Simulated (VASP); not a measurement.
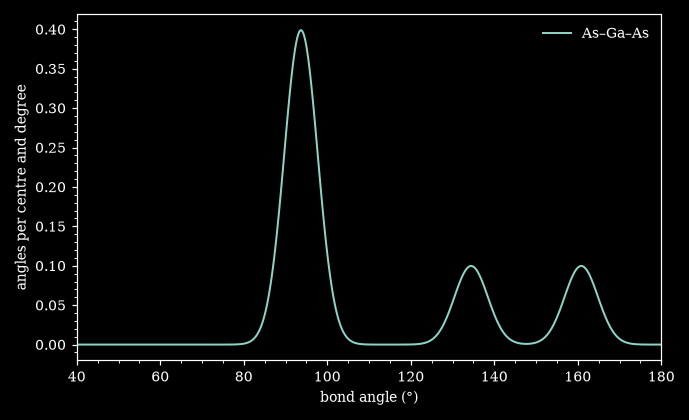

Bond-angle distributions computed from the structure of GaAs; each angle is a Gaussian of σ = 4.0°. Bonds counted: As–Ga up to 2.94 Å. Structure used: a cell listed in the Materials Project, as set up for an electronic-structure calculation.

> Give the groups of angles for each curve.

As–Ga–As: 94° (4 per centre); 134° (1 per centre); 161° (1 per centre)

The structure has space group Imm2 (No. 44); other forms of this composition would give other results.

Run time: the PBE single point behind this (2 atoms in its input) took 91 s of wall time on one MPI rank of Intel Xeon Platinum 8488C (Sapphire Rapids). Command: `mpirun -np 1 vasp_std > vasp.out`. The host was shared with other jobs.
